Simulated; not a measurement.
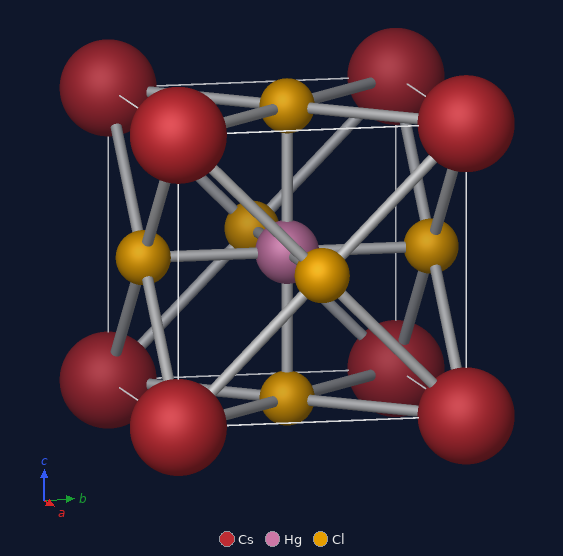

View slightly off an axis, drawn as a ball-and-stick model. One conventional unit cell is framed, with atoms on its boundary repeated.

The box has a = 5.22 Å, b = 5.22 Å, c = 5.22 Å, α = 90.00°, β = 90.00°, γ = 90.00°.

The bonds drawn are Cl–Cs up to 4.50 Å, Cl–Hg up to 3.04 Å (cut-off distances).

### Formula?

CsHgCl$_{3}$. The cell holds 1 Cs, 1 Hg, 3 Cl, counting shared atoms by their share.

### What space-group symmetry does the structure have?

Pm-3m (No. 221), with Cs on 1a, Hg on 1b and Cl on 3c.

### Name the structure type.

Cubic perovskite.

### To which atoms is each Hg bonded?

Six Cl in an octahedral arrangement at about 2.6 Å.

### Describe the connectivity.

The bonds build a three-dimensional framework.

It derives from a structure as deposited in the Crystallography Open Database, with elements exchanged, so it need not be a known form of the compound. The cell was then strained or its atoms displaced on purpose. An electronic-structure calculation with the program was run on it.

Run time: the PBEsol single point behind this (5 atoms in its input) needed 4.9 s of wall time on one thread (processor not recorded). Command: `dft run input.yaml --threads 1 --pin off --max-ram 1331MiB --backend cpu --events-out ev --progress --plain --runs-dir out`. The program was a development build.
